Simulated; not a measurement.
BiTeBr (space group P3m1, No. 156): the input geometry of an electronic-structure calculation (not necessarily at equilibrium).

```
CELL_PARAMETERS angstrom
4.34848 0.00000 0.00000
-2.17424 3.76589 0.00000
0.00000 0.00000 7.18416
ATOMIC_POSITIONS crystal
Bi 0.00000 0.00000 0.00525
Te 0.33333 0.66667 0.24740
Br 0.66667 0.33333 0.74735
```

Describe the stacking along c, with columns A (0, 0), B (1/3, 2/3), C (2/3, 1/3) of the hexagonal mesh.

Bi(A) – Te(B) – Br(C) (three layers in 7.18 Å).

Br and Te layers alone: BC, the hexagonal close-packed type.

Bi: one octahedral site in each hexagonal cell. One of the two gaps between Br and Te layers is empty, 3.59 Å wide.

Polytype symbol 1T, the symbol of a layered MX2 polytype (number of slabs in the repeat and lattice).

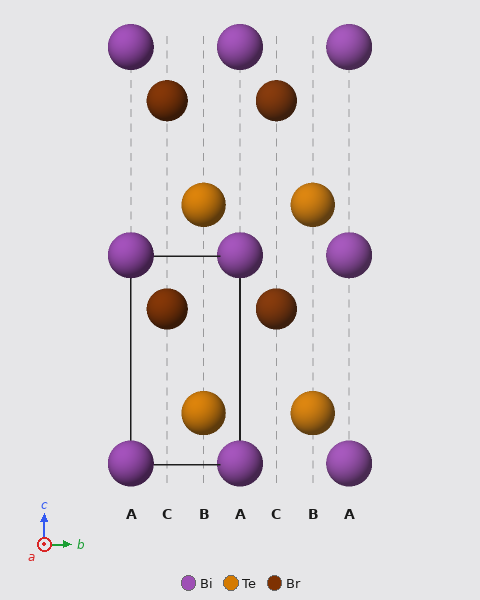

Projection along an edge of the hexagonal mesh, stacking direction c upwards. The dashed lines mark the three columns A (0, 0), B (1/3, 2/3) and C (2/3, 1/3). The sequence starts with the first layer at or above the cell's origin.

Run time: the PBE single point behind this (3 atoms in its input) needed 12 s of wall time on one thread of Intel Xeon at 2.5 GHz (Skylake/Cascade Lake), with a peak memory of 0.38 GiB. The host was shared, and the program was a development build.
